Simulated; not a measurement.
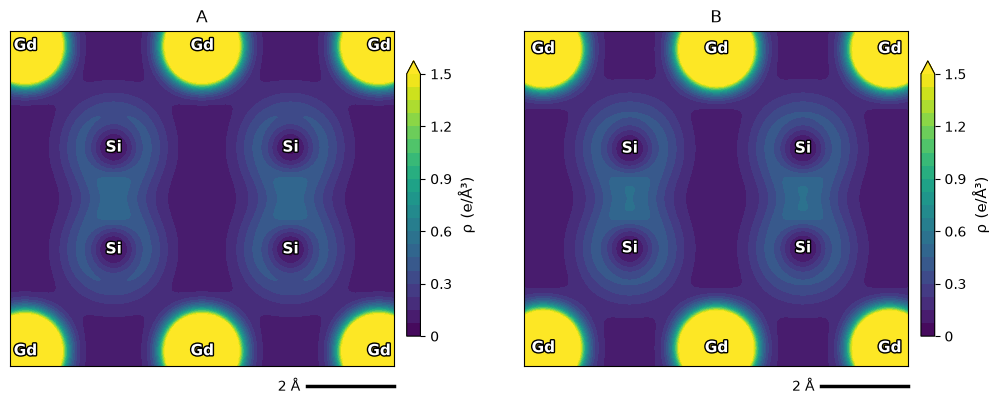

GdSi$_{2}$. The valence electron density of two cells that differ in size, on the (110) plane of each (indices in the axes of the calculation cell), at one length scale and on one colour scale; one has 18.2 and the other 19.4 Å³ an atom.

These are results of Kohn-Sham DFT of a periodic cell, PBE, built-in PAW, not measurements.

In a PAW calculation such maps are meaningful between the atoms, not at the nuclei.

Question: Which panel shows the smaller cell, and what does the compression change?

Answer: Panel B is the smaller cell, by 6 % in volume. From the larger cell to the smaller, Gd–Si goes from 3.10 to 3.04 Å, and the density at its midpoint from 0.17 to 0.19 e/Å³; Si–Si goes from 2.34 to 2.30 Å, and the density at its midpoint from 0.49 to 0.53 e/Å³; the pressure goes from 0.6 to 7 GPa.

Of two timed runs behind this (PBE single point; inputs of 3 atoms), the shorter needed 4.9 s of wall time and the longer 5.3 s, on 2 threads of Arm Neoverse V1. The hosts were shared, so the times are rough. The program was a development build.
